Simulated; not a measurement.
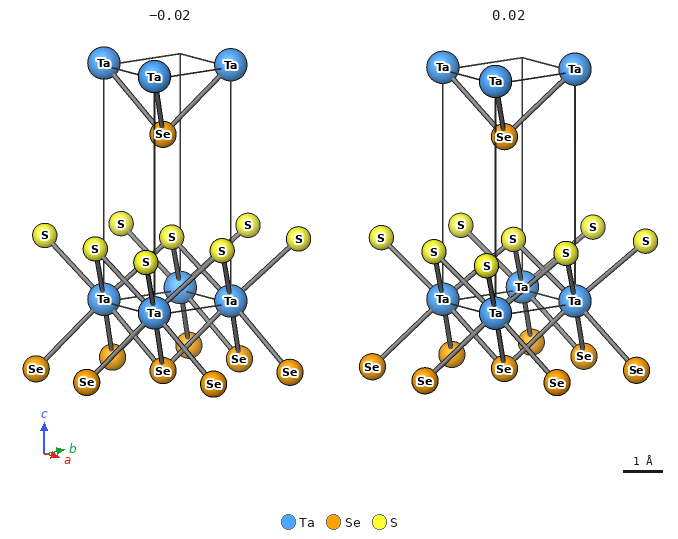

Crystalline TaSeS (set up in P3m1), under biaxial strain in the a–b plane (c and atoms relaxed), with energies (extrapolated to zero smearing) counted from the relaxed crystal, which is the row at zero. The picture shows the first and the last member. Style: ball-and-stick. Shown: the cell of the calculation, slightly off an axis.

Computed with an electronic-structure code: DFT PBEsol, scalar-relativistic, plane waves, PAW. (plane-wave cutoff 420 eV; k-point mesh 15 × 15 × 8; occupations gaussian; smearing width 0.1 eV; no spin polarisation; force threshold 0.008 eV/Å)

| strain | energy (meV/atom) | a (Å) | c (Å) |
| --- | --- | --- | --- |
| −0.02 | 9.58 | 3.308 | 6.158 |
| −0.01 | 2.35 | 3.341 | 6.123 |
| 0.0 | 0.00 | 3.375 | 6.097 |
| 0.01 | ? | ? | ? |
| 0.02 | 9.14 | 3.443 | 6.043 |

Question: Estimate the missing row from the others, and compare with the calculation.

Answer: A parabola through three neighbouring rows (−0.01, 0.0, 0.02) gives, with Lagrange weights, (−0.3333)(2.35) + (1.0000)(0.00) + (0.3333)(9.14) = 2.26 meV/atom. The calculation gives 2.39 meV/atom (a = 3.409 Å, c = 6.071 Å). The estimate is 0.13 meV/atom too low. From the first member to the last: Ta–Ta 3.308 → 3.443 Å, S–Ta 2.448 → 2.471 Å, Se–Ta 2.574 → 2.595 Å.

The whole series:

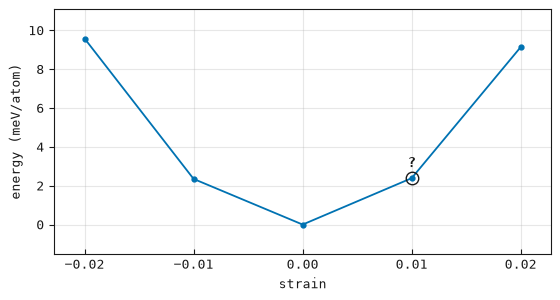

Wall-clock times with 3 atoms in the input, where recorded: PBEsol single point, 25 s; PBEsol cell relaxation (4 runs), 3 to 4.1 min each. They ran on one thread (processor not recorded). Each time covers all that its run computed. The program was a development build.
